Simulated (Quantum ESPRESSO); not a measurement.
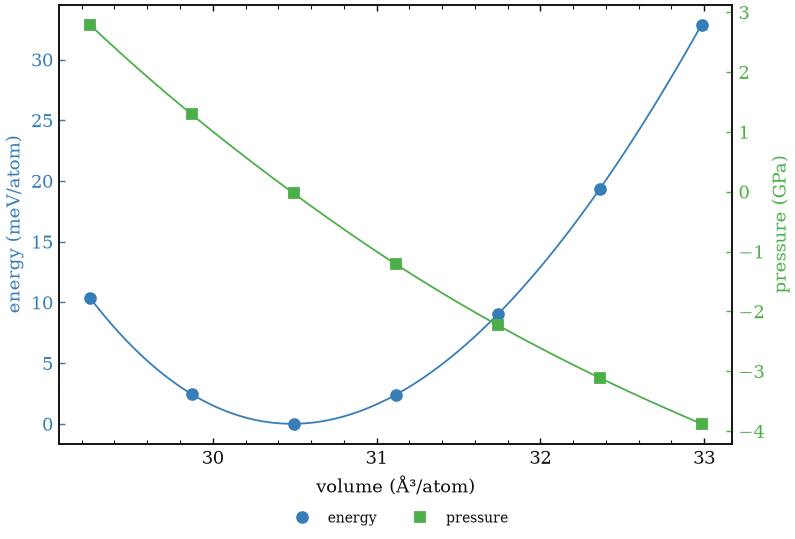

The picture above shows the energy and pressure against volume for Bi, space group Im-3m (No. 229).

The given structure:
```yaml
crystal:
  lattice:
    - [-1.98143, 1.98143, 1.98143]
    - [1.98143, -1.98143, 1.98143]
    - [1.98143, 1.98143, -1.98143]
  atoms:
    - { symbol: Bi, position: [0.00000, 0.00000, 0.00000] }
```

Method: plane-wave DFT, no spin polarisation; energies at scaled volumes of the given cell, shape and fractions fixed, counted from the fit's minimum, third-order Birch-Murnaghan fit (Quantum ESPRESSO 7.5). Level: SCAN with rVV10.

k mesh 7×7×7; occupations Fermi–Dirac; smearing width 0.05 eV; potentials SG15 PBE 1.2; wave cutoff 898 eV; density cutoff 3592 eV.

The numbers behind the figure:

```tsv
volume (Å³/atom)	energy (meV/atom)	pressure (GPa)
29.25	10.38	2.79
29.87	2.46	1.29
30.49	0.00	-0.03
31.12	2.37	-1.21
31.74	9.01	-2.23
32.36	19.34	-3.11
32.98	32.86	-3.88
```

Caveats: coarse mesh; potentials made for another functional; spin-orbit coupling left out, heavy elements.

The Quantum ESPRESSO run behind this took 15 min of wall time on 2 MPI ranks of Arm Neoverse V1. Command: `OMP_NUM_THREADS=1 mpirun -n 2 pw.x -nk 2 -in pw.in > pw.out`. The host was shared, so the time is rough.
